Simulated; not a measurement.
```
Ca Au
1.0
     7.74700    0.00000    0.00000
     0.00000    0.00000   -7.74700
     0.00000    7.74700    0.00000
Ca Au
4 20
Direct
  0.50000 0.50000 0.00000
  0.00000 0.50000 0.50000
  0.00000 0.00000 0.00000
  0.50000 0.00000 0.50000
  0.25000 0.75000 0.25000
  0.75000 0.75000 0.75000
  0.75000 0.25000 0.25000
  0.25000 0.25000 0.75000
  0.62500 0.87500 0.12500
  0.12500 0.87500 0.62500
  0.12500 0.37500 0.12500
  0.62500 0.37500 0.62500
  0.62500 0.62500 0.37500
  0.12500 0.62500 0.87500
  0.12500 0.12500 0.37500
  0.62500 0.12500 0.87500
  0.87500 0.87500 0.37500
  0.37500 0.87500 0.87500
  0.37500 0.37500 0.37500
  0.87500 0.37500 0.87500
  0.87500 0.62500 0.12500
  0.37500 0.62500 0.62500
  0.37500 0.12500 0.12500
  0.87500 0.12500 0.62500
```

Space group F-43m; the calculation finds a residual pressure of about 5 GPa at this fixed cell. Spin-orbit coupling, left out here, splits and shifts the levels of such heavy elements, by tenths of an eV up to several eV.

Method: DFT PBE, scalar-relativistic, plane waves, PAW.

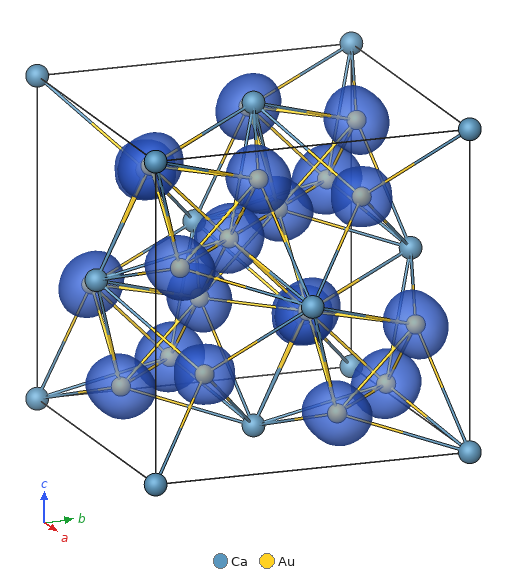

CaAu₅. Density of the Kohn–Sham states from −6.4 to −3.2 eV about the Fermi level (the middle third of the occupied valence band), scaled to one electron a cell: blue surface at 0.03 1/Å³, in the conventional cell seen slightly off an axis.

In a PAW calculation such maps are meaningful between the atoms, not at the nuclei.

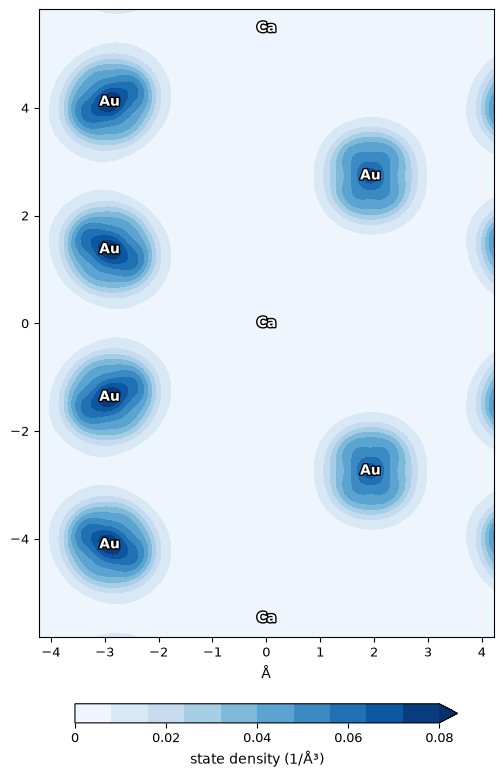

Second picture: a map on the (101) plane of the conventional cell.

### Describe these states.

Projected on a minimal set of atomic orbitals (Löwdin), they are Au 5d (95 %).
- In space (atomic cells sized by Bader volumes) the density divides as Au over 95 % and Ca little.
- It nearly vanishes midway along the shortest Au–Ca contact.

Of two timed runs behind this (inputs of 6 atoms), the shorter took 33 s of wall time and the longer 39 s, on 2 threads of Arm Neoverse N1. Launch command: `dft run input.yaml --threads 2 --pin off --max-ram 4096MiB --backend cpu --events-out ev --progress --plain --runs-dir out`. The hosts were shared, and the program was a development build.
